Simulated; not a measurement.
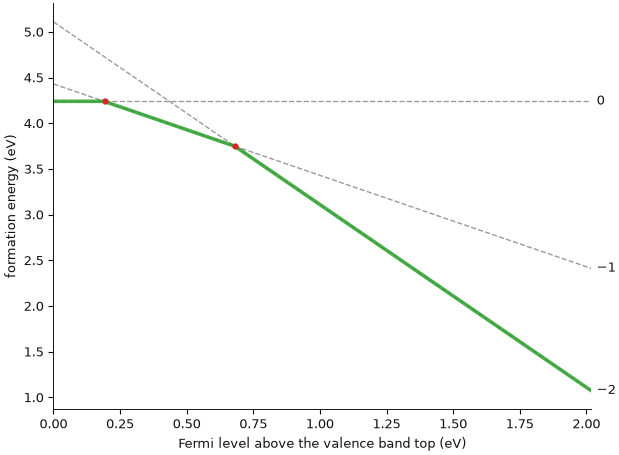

Caption: Formation energy of each charge state against the Fermi level for vacancy (removed Zn) in ZnS. The thick line follows the lowest charge state; the axis spans the host's computed gap.

The stable charge changes at 0.19 eV (0/−1) and 0.68 eV (−1/−2) above the valence band top. Of the charges run, the lowest is 0 at the valence band top, −2 at mid-gap and −2 at the conduction band bottom, 2.02 eV higher. With the Fermi level at mid-gap the formation energy is 3.1 eV against the elements' standard states.

Method: charge states of a point defect in a periodic supercell, each relaxed, energies over the elements' standard states with the Fermi level at the host's valence band top, point-charge and potential alignment terms added, no band filling term, levels over that top; plane waves with PAW datasets; energies extrapolated to zero smearing. Level: PBE, allowed.

host atoms in supercell 32; wave cutoff 420 eV; k mesh 2×2×2; occupations Gaussian; smearing width 0.01 eV; k shift (0.5, 0.5, 0.5) (mesh steps); start displacement 0.05 Å; defect kind vacancy; removed element Zn; defect place (0, 0, 0) (fraction of the host cell vector); host gap 2.018 eV; static dielectric xx yy zz (9.37, 9.37, 9.37).

The given structure:
```yaml
crystal:
  lattice:
    - [0.00000, 2.72120, 2.72120]
    - [2.72120, 0.00000, 2.72120]
    - [2.72120, 2.72120, 0.00000]
  atoms:
    - { symbol: Zn, position: [0.00000, 0.00000, 0.00000] }
    - { symbol: S, position: [0.25000, 0.25000, 0.25000] }
```

Limits of the calculation: charged cell in a neutralising background; coarse k mesh; narrow smearing for a metal; potential alignment in doubt; random start near the defect, other minima possible; small supercell; starting moments lost.

Wall-clock times: PBE single point (32 atoms), 16 s on 4 threads of Arm Neoverse V1; PBE relaxation (3 runs, 31 atoms), 6.5 to 9.6 min each on 4 threads of AMD EPYC (Zen 3). Launch command of the longest: `dft run input.yaml --threads 4 --pin off --max-ram 10240MiB --backend cpu --events-out ev --progress --plain --runs-dir out`. This isn't a like-for-like benchmark. The machines were shared, so the times are rough. The program was a development build.
